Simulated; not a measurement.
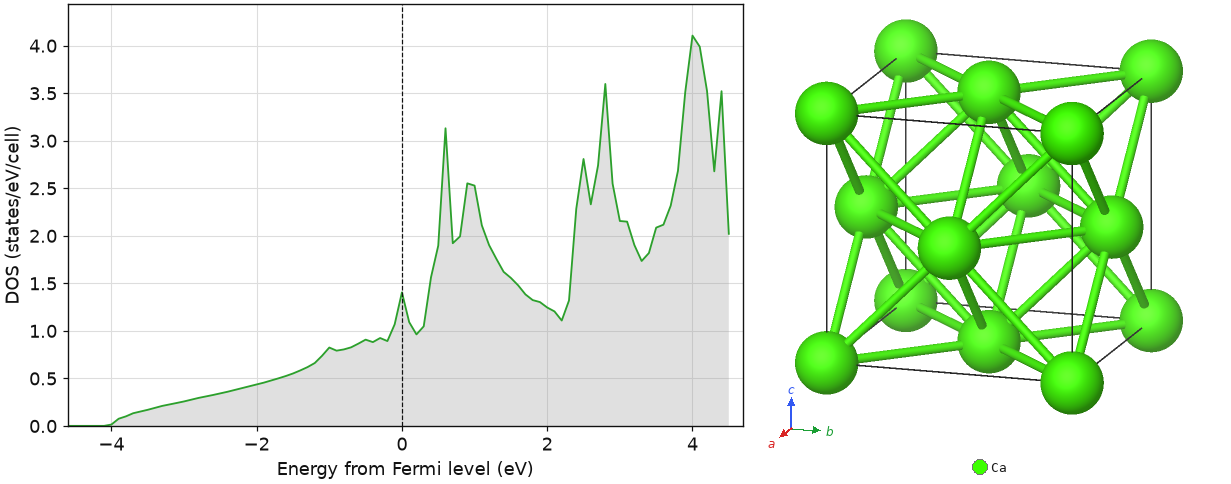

Density of states, beside the structure. Energies are counted from the Fermi level.

System: fcc Ca, space group Fm-3m, 1 atom in the primitive cell, volume scaled by a factor 0.96; cubic a = 5.513 Å.

Computed with an electronic-structure code: PBEsol with D3(BJ) dispersion, built-in PAW earlier set, no spin polarisation, no spin-orbit coupling, 8×8×8 k mesh in the self-consistent step, 520 eV cutoff, Gaussian smearing of 0.15 eV.

Q: What is the density of states at the Fermi level?

A: It is a metal. The density of states at the Fermi level is about 1.1 per eV and cell (mean within 0.25 eV).

The density of states comes from the program's own step for it, whose mesh and broadening can differ from those of the self-consistent step. The PAW data sets were made with another functional.

A run of the calculation behind this took 2.2 s (wall time) on one thread of AMD EPYC 7R43 (Zen 3). The host was shared, and the program was a development build.
